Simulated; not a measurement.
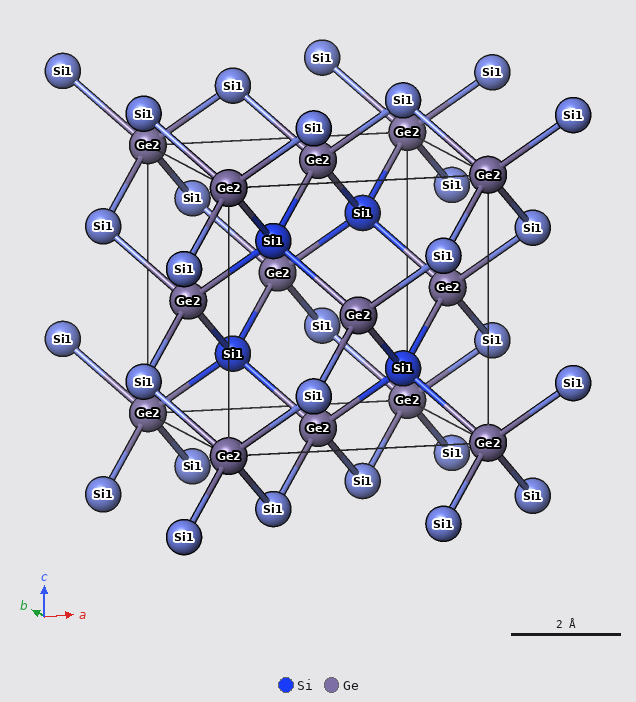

Fig. 1: The starting structure (ball-and-stick view of the cell 4 times as large as that of the calculation, set on its symmetry axes, seen slightly off an axis; neighbours outside the cell are drawn fainter; atoms are numbered from 1 in the order of the input).

Run report: GeSi, geometry relaxation (part 1 of 2)

System: GeSi (F-43m, 2 atoms in the cell).
Method: DFT PBE, scalar-relativistic, plane waves, PAW, no spin polarisation.

The structure was made by swapping elements on the sites of another compound; it need not be a known phase. It belongs to a series of runs on one base structure; here: C -> Ge on all its sites, cell and atoms relaxed. Figures and captions count atoms from 1; the log counts them from 0 in places.

Input file
```yaml
crystal:
  lattice:
    - [0.0, 2.509477575, 2.509477575]
    - [2.509477575, 0.0, 2.509477575]
    - [2.509477575, 2.509477575, 0.0]
  atoms:
    - { symbol: Si, position: [0.25, 0.25, 0.25] }
    - { symbol: Ge, position: [0.0, 0.0, 0.0] }
basis:
  ecutwfc: 420
kpoints:
  mp_grid: { grid: [8, 8, 8] }
hamiltonian:
  xc: pbe
scf:
  occupations: { method: gaussian, width: 0.1 }
output:
  forces: true
  stress: true
  eigenvalues: true
relax:
  adjacent_minimum: "off"
  f_tol: 0.05
  max_steps: 60
  cell: { stress_tol: 0.5 }
```

Run on 1 thread of AMD EPYC (Zen 5), 64 GiB of memory available, shared host.

Launch command:
```bash
dft run input.yaml --threads 1 --pin off --max-ram 2560MiB --backend cpu --events-out ev --progress --plain --runs-dir out
```

What the program printed
```
Engine: dft, x86_64-unknown-linux-gnu
Pseudopotentials: kind: paw
Pseudopotential: Si, paw, valence charge 4, recommended cutoff 420 eV (normal), Si.paw
Pseudopotential: Ge, paw, valence charge 14, recommended cutoff 420 eV (normal), Ge.paw
Functional definition: PBE
  parameter kappa = 0.804
  parameter beta = 0.06672455060314922
  exchange = pbe_x(kappa = kappa, mu = beta*pi^2/3)
  correlation = pbe_c(beta = beta)
Crystal: 2 atoms, lattice volume = 31.607 Å³
Basis set: ecut = 420 eV, 609 PW (Γ), exchange–correlation on 48×48×48 points (8 copies of the dense FFT grid, shifted against one another)
Bands: 13, of which v1, the nominal top of the filled ones, is band 9 counted from 1 (8 counted from 0)
Symmetry: 24 space group operations
Space group: F-43m (ITA 216), of the structure as read, at distance tolerance 3.2e-5 Å
k-points: 29 of 512 (time reversal used)
Non-local potential: Si, projectors of the file, l = 0: 2, l = 1: 2, l = 2: 2
Non-local potential: Ge, projectors of the file, l = 0: 2, l = 1: 2, l = 2: 3, l = 3: 1
PAW form: soft (Blöchl's): semilocal exchange-correlation on the pseudo side does not see the compensation charge
PAW one-centre angular grid: Si, 110 points (default); XC on 64 Gauss nodes
PAW one-centre angular grid: Ge, 590 points (default); XC on 64 Gauss nodes
Initial density: superposition of atomic densities (neutral atoms: chi_scale 0, normalization atom), corrected by the library's trained network
Initial wavefunctions: pseudopotential atomic-orbital guess
Functional: x = pbe(κ = 0.804, μ = 0.2195149727645171), c = pbe(β = 0.06672455060314922)
SCF iter   1: F=—  HF=-4929.309923 eV  |F-HF|=—  |Δ(HF+E_count)|=         —  Δρ=2.47e-3  dr2=2.92e-3  ethr=1.77e-3  ⟨swp⟩=5.5  Hψ=2278  notcnv=0
preconditioner: auto → none  [metal: Δε(μ)=0.093 eV  Ē_g=21.558 eV  σ=0.100 eV  W_gap=0.48  n_scr=8 (ndim 8)  ℏωp=28.0 eV  f_vac=0.000  D(μ)=0.15/eV (n_scr^D=0)  sad-step TF]
SCF iter   2: F=—  HF=-4929.309162 eV  |F-HF|=—  |Δ(HF+E_count)|=   7.60e-4  Δρ=2.17e-3  dr2=1.52e-3  ethr=1.62e-5  ⟨swp⟩=1.1  Hψ=619  notcnv=0
SCF iter   3: F=—  HF=-4929.309084 eV  |F-HF|=—  |Δ(HF+E_count)|=   7.83e-5  Δρ=8.82e-4  dr2=2.74e-4  ethr=8.44e-6  ⟨swp⟩=2.9  Hψ=631  notcnv=0
SCF iter   4: F=—  HF=-4929.308927 eV  |F-HF|=—  |Δ(HF+E_count)|=   1.57e-4  Δρ=6.44e-4  dr2=5.49e-5  ethr=1.52e-6  ⟨swp⟩=2.0  Hψ=634  notcnv=0
SCF iter   5: F=—  HF=-4929.308914 eV  |F-HF|=—  |Δ(HF+E_count)|=   1.35e-5  Δρ=3.18e-4  dr2=1.33e-5  ethr=3.05e-7  ⟨swp⟩=2.0  Hψ=522  notcnv=0
SCF iter   6: F=—  HF=-4929.308910 eV  |F-HF|=—  |Δ(HF+E_count)|=   3.50e-6  Δρ=7.97e-5  dr2=1.15e-6  ethr=7.40e-8  ⟨swp⟩=2.0  Hψ=636  notcnv=0
SCF iter   7: F=—  HF=-4929.308910 eV  |F-HF|=—  |Δ(HF+E_count)|=   6.29e-7  Δρ=3.22e-5  dr2=1.49e-7  ethr=6.39e-9  ⟨swp⟩=2.4  Hψ=575  notcnv=0
SCF iter   8: F=-4929.308910 eV  HF=-4929.308910 eV  |F-HF|=1.24e-8  |Δ(HF+E_count)|=   8.48e-8  Δρ=8.26e-6  dr2=9.22e-9  ethr=5.56e-10  ⟨swp⟩=4.0  Hψ=1240  notcnv=0
SCF 1 converged in 8 iterations: F = -4929.308910 eV  dr2 = 9.22e-9
  greatest PAW one-centre occupation: 0.998 electrons in one spin orbital (limit 2), on the Ge atom at site 1 (counted from 0), in its partial waves of l = 2
relax step   1: F+E_penalty+E_count = -4929.30890964 eV  Δ(F+E_penalty+E_count) = +0.000e0 eV  max|allowed force component| = 2.868e-16 eV/Å  Δτ_max = 0.0000 Å  P = +49.617 GPa  Ω = 31.607 Å³  (8 SCF iters, dr2 threshold 1.00e-7 eV, accepted)
Crystal: 2 atoms, lattice volume = 36.458 Å³
Basis set: ecut = 420 eV, 725 PW (Γ), exchange–correlation on 48×48×48 points (8 copies of the dense FFT grid, shifted against one another)
Initial density: handed on by an earlier stage of this run
Initial wavefunctions: those handed on with the density
iter 1 solved again at ethr=1.72e-4 eV; its pass at ethr=3.10e-3 eV (dr2=3.10e-2 eV) is discarded
SCF iter   1: F=—  HF=-4930.328802 eV  |F-HF|=—  |Δ(HF+E_count)|=         —  Δρ=8.40e-3  dr2=3.13e-2  ethr=1.72e-4  ⟨swp⟩=1.0  Hψ=2689  notcnv=0
preconditioner: auto → none  [insulator: Δε(μ)=0.258 eV  Ē_g=20.890 eV  σ=0.100 eV  W_gap=0.93  n_scr=14 (ndim 8)  ℏωp=26.1 eV  f_vac=0.008  D(μ)=0.03/eV (n_scr^D=0)  ε∞_Penn≈2.6]
SCF iter   2: F=—  HF=-4930.326527 eV  |F-HF|=—  |Δ(HF+E_count)|=   2.27e-3  Δρ=3.72e-3  dr2=5.60e-3  ethr=1.72e-4  ⟨swp⟩=1.1  Hψ=380  notcnv=0
SCF iter   3: F=—  HF=-4930.327332 eV  |F-HF|=—  |Δ(HF+E_count)|=   8.05e-4  Δρ=5.33e-4  dr2=9.78e-5  ethr=3.11e-5  ⟨swp⟩=2.0  Hψ=493  notcnv=0
SCF iter   4: F=—  HF=-4930.327338 eV  |F-HF|=—  |Δ(HF+E_count)|=   6.19e-6  Δρ=2.34e-4  dr2=1.30e-5  ethr=5.43e-7  ⟨swp⟩=2.0  Hψ=638  notcnv=0
SCF iter   5: F=—  HF=-4930.327343 eV  |F-HF|=—  |Δ(HF+E_count)|=   5.34e-6  Δρ=6.26e-5  dr2=1.00e-6  ethr=7.23e-8  ⟨swp⟩=2.0  Hψ=638  notcnv=0
SCF iter   6: F=-4930.327345 eV  HF=-4930.327345 eV  |F-HF|=6.99e-8  |Δ(HF+E_count)|=   1.35e-6  Δρ=1.14e-5  dr2=4.18e-8  ethr=1.11e-9  ⟨swp⟩=6.6  Hψ=1947  notcnv=0
SCF 2 converged in 6 iterations: F = -4930.327345 eV  dr2 = 4.18e-8
relax step   2: F+E_penalty+E_count = -4930.32734492 eV  Δ(F+E_penalty+E_count) = -1.018e0 eV  max|allowed force component| = 1.249e-16 eV/Å  Δτ_max = 0.0000 Å  P = +20.655 GPa  Ω = 36.458 Å³  energy of the carried Pulay correction = -1.058e-3 eV  (6 SCF iters, dr2 threshold 2.00e-7 eV, accepted)
Crystal: 2 atoms, lattice volume = 40.923 Å³
Basis set: ecut = 420 eV, 821 PW (Γ), exchange–correlation on 48×48×48 points (8 copies of the dense FFT grid, shifted against one another)
iter 1 solved again at ethr=1.13e-4 eV; its pass at ethr=3.10e-3 eV (dr2=2.04e-2 eV) is discarded
SCF iter   1: F=—  HF=-4930.675246 eV  |F-HF|=—  |Δ(HF+E_count)|=         —  Δρ=6.16e-3  dr2=2.05e-2  ethr=1.13e-4  ⟨swp⟩=1.0  Hψ=2670  notcnv=0
preconditioner: auto → none  [insulator: Δε(μ)=0.517 eV  Ē_g=20.374 eV  σ=0.100 eV  W_gap=1.00  n_scr=14 (ndim 8)  ℏωp=24.6 eV  f_vac=0.016  D(μ)=0.00/eV (n_scr^D=0)  ε∞_Penn≈2.5]
SCF iter   2: F=—  HF=-4930.673585 eV  |F-HF|=—  |Δ(HF+E_count)|=   1.66e-3  Δρ=2.76e-3  dr2=3.66e-3  ethr=1.13e-4  ⟨swp⟩=1.0  Hψ=377  notcnv=0
SCF iter   3: F=—  HF=-4930.674068 eV  |F-HF|=—  |Δ(HF+E_count)|=   4.82e-4  Δρ=3.84e-4  dr2=4.19e-5  ethr=2.03e-5  ⟨swp⟩=2.0  Hψ=493  notcnv=0
SCF iter   4: F=—  HF=-4930.674054 eV  |F-HF|=—  |Δ(HF+E_count)|=   1.37e-5  Δρ=1.23e-4  dr2=4.70e-6  ethr=2.33e-7  ⟨swp⟩=3.0  Hψ=633  notcnv=0
SCF iter   5: F=-4930.674060 eV  HF=-4930.674060 eV  |F-HF|=5.55e-8  |Δ(HF+E_count)|=   5.93e-6  Δρ=1.82e-5  dr2=1.75e-7  ethr=1.11e-9  ⟨swp⟩=4.0  Hψ=2060  notcnv=0
SCF 3 converged in 5 iterations: F = -4930.674060 eV  dr2 = 1.75e-7
relax step   3: F+E_penalty+E_count = -4930.67405980 eV  Δ(F+E_penalty+E_count) = -3.467e-1 eV  max|allowed force component| = 1.156e-16 eV/Å  Δτ_max = 0.0000 Å  P = +5.597 GPa  Ω = 40.923 Å³  energy of the carried Pulay correction = -1.907e-3 eV  (5 SCF iters, dr2 threshold 2.00e-7 eV, accepted)
Crystal: 2 atoms, lattice volume = 42.872 Å³
Basis set: ecut = 420 eV, 869 PW (Γ), exchange–correlation on 48×48×48 points (8 copies of the dense FFT grid, shifted against one another)
iter 1 solved again at ethr=1.69e-5 eV; its pass at ethr=3.10e-3 eV (dr2=3.04e-3 eV) is discarded
SCF iter   1: F=—  HF=-4930.713629 eV  |F-HF|=—  |Δ(HF+E_count)|=         —  Δρ=2.33e-3  dr2=3.07e-3  ethr=1.69e-5  ⟨swp⟩=1.0  Hψ=2591  notcnv=0
preconditioner: auto → none  [insulator: Δε(μ)=0.598 eV  Ē_g=9.650 eV  σ=0.100 eV  W_gap=1.00  n_scr=14 (ndim 8)  ℏωp=16.0 eV  f_vac=0.010  D(μ)=0.00/eV (n_scr^D=0)  ε∞_Penn≈3.8]
SCF iter   2: F=—  HF=-4930.713275 eV  |F-HF|=—  |Δ(HF+E_count)|=   3.54e-4  Δρ=1.04e-3  dr2=5.33e-4  ethr=1.69e-5  ⟨swp⟩=1.0  Hψ=377  notcnv=0
SCF iter   3: F=—  HF=-4930.713331 eV  |F-HF|=—  |Δ(HF+E_count)|=   5.57e-5  Δρ=1.78e-4  dr2=5.84e-6  ethr=2.96e-6  ⟨swp⟩=2.1  Hψ=493  notcnv=0
SCF iter   4: F=—  HF=-4930.713297 eV  |F-HF|=—  |Δ(HF+E_count)|=   3.31e-5  Δρ=6.22e-5  dr2=1.43e-6  ethr=3.24e-8  ⟨swp⟩=2.0  Hψ=638  notcnv=0
SCF iter   5: F=—  HF=-4930.713298 eV  |F-HF|=—  |Δ(HF+E_count)|=   4.11e-7  Δρ=2.19e-5  dr2=2.33e-7  ethr=7.92e-9  ⟨swp⟩=2.0  Hψ=638  notcnv=0
SCF iter   6: F=-4930.713298 eV  HF=-4930.713298 eV  |F-HF|=1.17e-8  |Δ(HF+E_count)|=   1.58e-7  Δρ=4.20e-6  dr2=7.11e-9  ethr=1.11e-9  ⟨swp⟩=5.3  Hψ=1698  notcnv=0
SCF 4 converged in 6 iterations: F = -4930.713298 eV  dr2 = 7.11e-9
relax step   4: F+E_penalty+E_count = -4930.71329808 eV  Δ(F+E_penalty+E_count) = -3.924e-2 eV  max|allowed force component| = 6.014e-17 eV/Å  Δτ_max = 0.0000 Å  P = +1.066 GPa  Ω = 42.872 Å³  energy of the carried Pulay correction = -2.247e-3 eV  (6 SCF iters, dr2 threshold 2.00e-7 eV, accepted)
Crystal: 2 atoms, lattice volume = 43.404 Å³
iter 1 solved again at ethr=1.53e-6 eV; its pass at ethr=3.10e-3 eV (dr2=2.76e-4 eV) is discarded
SCF iter   1: F=—  HF=-4930.714988 eV  |F-HF|=—  |Δ(HF+E_count)|=         —  Δρ=6.02e-4  dr2=2.07e-4  ethr=1.53e-6  ⟨swp⟩=2.0  Hψ=2510  notcnv=0
preconditioner: auto → none  [insulator: Δε(μ)=0.623 eV  Ē_g=9.587 eV  σ=0.100 eV  W_gap=1.00  n_scr=14 (ndim 8)  ℏωp=15.9 eV  f_vac=0.008  D(μ)=0.00/eV (n_scr^D=0)  ε∞_Penn≈3.8]
SCF iter   2: F=—  HF=-4930.714961 eV  |F-HF|=—  |Δ(HF+E_count)|=   2.63e-5  Δρ=2.68e-4  dr2=3.47e-5  ethr=1.15e-6  ⟨swp⟩=2.0  Hψ=493  notcnv=0
SCF iter   3: F=—  HF=-4930.714934 eV  |F-HF|=—  |Δ(HF+E_count)|=   2.76e-5  Δρ=5.58e-5  dr2=8.26e-7  ethr=1.93e-7  ⟨swp⟩=2.7  Hψ=649  notcnv=0
SCF iter   4: F=-4930.714934 eV  HF=-4930.714934 eV  |F-HF|=3.12e-8  |Δ(HF+E_count)|=   2.03e-7  Δρ=1.74e-5  dr2=1.19e-7  ethr=1.11e-9  ⟨swp⟩=6.9  Hψ=2080  notcnv=0
SCF 5 converged in 4 iterations: F = -4930.714934 eV  dr2 = 1.19e-7
relax step   5: F+E_penalty+E_count = -4930.71493371 eV  Δ(F+E_penalty+E_count) = -1.636e-3 eV  max|allowed force component| = 4.163e-17 eV/Å  Δτ_max = 0.0000 Å  P = -0.018 GPa  Ω = 43.404 Å³  energy of the carried Pulay correction = -2.336e-3 eV  (4 SCF iters, dr2 threshold 2.00e-7 eV, accepted)
Basis set: ecut = 420 eV, 869 PW (Γ), exchange–correlation on 54×54×54 points (8 copies of the dense FFT grid, shifted against one another)
Initial wavefunctions: pseudopotential atomic-orbital guess (no wavefunctions were taken with the density)
iter 1 solved again at ethr=2.34e-6 eV; its pass at ethr=3.10e-3 eV (dr2=4.21e-4 eV) is discarded
SCF iter   1: F=—  HF=-4930.666437 eV  |F-HF|=—  |Δ(HF+E_count)|=         —  Δρ=4.97e-3  dr2=3.77e-4  ethr=2.34e-6  ⟨swp⟩=2.1  Hψ=3085  notcnv=0
preconditioner: auto → none  [insulator: Δε(μ)=0.654 eV  Ē_g=9.596 eV  σ=0.100 eV  W_gap=1.00  n_scr=14 (ndim 8)  ℏωp=15.9 eV  f_vac=0.006  D(μ)=0.00/eV (n_scr^D=0)  ε∞_Penn≈3.8]
SCF iter   2: F=—  HF=-4930.716167 eV  |F-HF|=—  |Δ(HF+E_count)|=   4.97e-2  Δρ=2.52e-3  dr2=1.19e-4  ethr=2.09e-6  ⟨swp⟩=2.0  Hψ=638  notcnv=0
SCF iter   3: F=—  HF=-4930.731946 eV  |F-HF|=—  |Δ(HF+E_count)|=   1.58e-2  Δρ=1.11e-3  dr2=2.81e-5  ethr=6.62e-7  ⟨swp⟩=3.0  Hψ=653  notcnv=0
SCF iter   4: F=—  HF=-4930.735893 eV  |F-HF|=—  |Δ(HF+E_count)|=   3.95e-3  Δρ=1.04e-4  dr2=6.35e-6  ethr=1.56e-7  ⟨swp⟩=3.0  Hψ=638  notcnv=0
SCF iter   5: F=—  HF=-4930.735894 eV  |F-HF|=—  |Δ(HF+E_count)|=   1.16e-6  Δρ=1.81e-5  dr2=1.55e-7  ethr=3.53e-8  ⟨swp⟩=2.3  Hψ=614  notcnv=0
SCF iter   6: F=—  HF=-4930.735894 eV  |F-HF|=—  |Δ(HF+E_count)|=   7.89e-8  Δρ=1.01e-5  dr2=1.11e-8  ethr=8.62e-10  ⟨swp⟩=2.2  Hψ=477  notcnv=0
SCF iter   7: F=-4930.735894 eV  HF=-4930.735894 eV  |F-HF|=6.18e-10  |Δ(HF+E_count)|=   2.51e-7  Δρ=1.23e-6  dr2=1.19e-9  ethr=1.11e-11  ⟨swp⟩=5.4  Hψ=1433  notcnv=0
SCF 6 converged in 7 iterations: F = -4930.735894 eV  dr2 = 1.19e-9
```

Timing: the PBE cell relaxation behind this (2 atoms in its input) needed 4.7 s on one thread of AMD EPYC 9R45 (Zen 5). The machine was shared with other jobs. The program was a development build.
